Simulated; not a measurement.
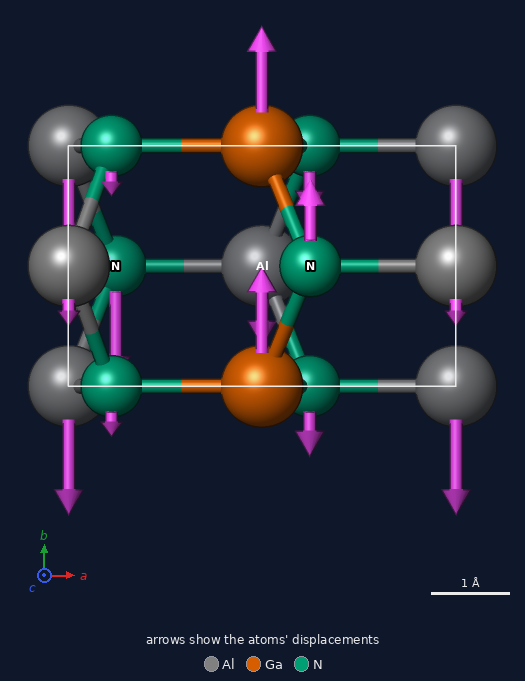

The lowest optical mode of a crystal of Al3GaN4, space group Pm (No. 6), at the zone centre. The pink arrows give the relative displacements of the atoms. The picture is a ball-and-stick view of the cell of the calculation, seen along the c axis.

Method: DFT LDA, scalar-relativistic, plane waves, PAW.

The input:
```yaml
crystal:
  lattice:
    - [5.001881362, 0.0, 9.94853e-05]
    - [0.0, 3.1041516237, 0.0]
    - [-0.0032252481, 0.0, 5.3723544693]
  atoms:
    - { symbol: Al, position: [0.500309542, 0.5, 0.1673460892] }
    - { symbol: Al, position: [0.0008764991, 0.5, 0.8347693182] }
    - { symbol: Al, position: [0.0010864915, 0.0, 0.3317184175] }
    - { symbol: Ga, position: [0.4993095458, 0.0, 0.6662219583] }
    - { symbol: "N", position: [0.1115185392, 0.0, 0.6663488871] }
    - { symbol: "N", position: [0.1224313889, 0.5, 0.1671289816] }
    - { symbol: "N", position: [0.6249421241, 0.5, 0.8398843099] }
    - { symbol: "N", position: [0.6231248693, 0.0, 0.3265830383] }
basis:
  ecutwfc: 420
kpoints:
  mp_grid: { grid: [6, 8, 4] }
hamiltonian:
  xc: lda
scf:
  occupations: { method: fixed }
output:
  eigenvalues: true
phonons:
  method: dfpt
  dielectric: true
  rigid_motions: translations
  eigenvectors: true
```

Command:
```bash
dft run input.yaml --threads 4 --pin off --max-ram 12288MiB --backend cpu --events-out ev --progress --plain --runs-dir out
```

Frequencies are those without the non-analytic (LO–TO) term.

**Is the structure stable against all modes at this point?**

Yes: this softest mode has a real frequency, and so have all others here. That speaks for this wave vector alone: the rest of the zone isn't judged here. This is the A″ mode at 175 cm⁻¹, the lowest optical level, infrared- and Raman-active by symmetry. All motion is along b; it mainly bends the Al–N, Ga–N bonds; the kinetic energy is shared as Ga 49 %, Al 31 %, N 20 %. Its infrared intensity is 0.023 (D/Å)²/amu.

Time and hardware: the LDA phonon run behind this took 5.5 min of wall time on 4 threads of Intel Xeon at 2.5 GHz (Skylake/Cascade Lake), with a peak memory of 1.3 GiB. The host was shared, so the time is rough. The program was a development build.
